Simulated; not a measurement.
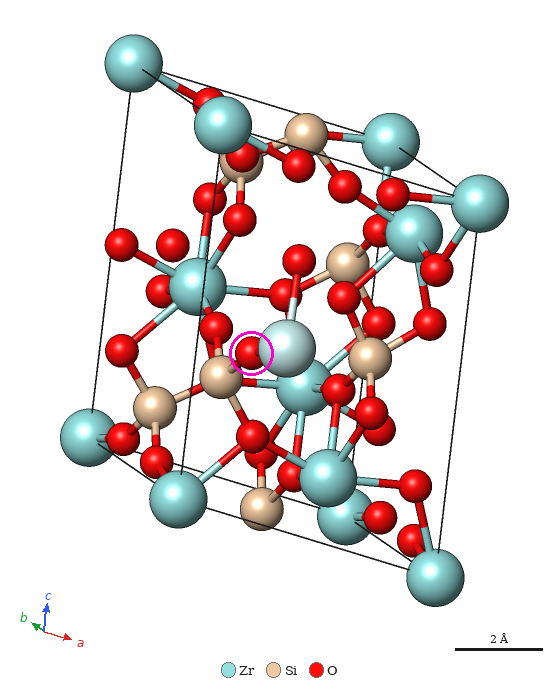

Ball-and-stick model, viewed slightly off an axis. One simulation cell is framed, with atoms on its boundary repeated. The neighbours of the ringed atom that lie outside the box are added in fainter colours.

Lattice: a = 6.68 Å, b = 6.68 Å, c = 10.19 Å, α = 109.12°, β = 109.12°, γ = 90.00°.

The composition is Zr$_{5}$Si$_{6}$O$_{24}$.

### What lies around Si?

Four O in a distorted tetrahedral arrangement at about 1.6 to 1.7 Å.

### Describe the circled atom and its bonds.

It is an oxygen atom, bonded to one Zr and one Si (about 2.1 Å to Zr, 1.6 Å to Si).

### To which atoms is each Zr bonded?

Eight O at about 2.1 to 2.3 Å. Some metal-metal contacts may not be counted.

### What kind of network do the bonds form?

The bonds build a three-dimensional framework.

Its origin is a structure listed in the Materials Project, repeated into a supercell with a point defect put in. The atoms were relaxed in a fixed cell with DFT PBE, scalar-relativistic, plane waves, PAW.

Time and hardware: the PBE relaxation behind this (35 atoms in its input) took 70 s of wall time on 8 threads of Arm Neoverse V1, with a peak memory of 2.6 GiB. The host was shared with other jobs. The program was a development build.
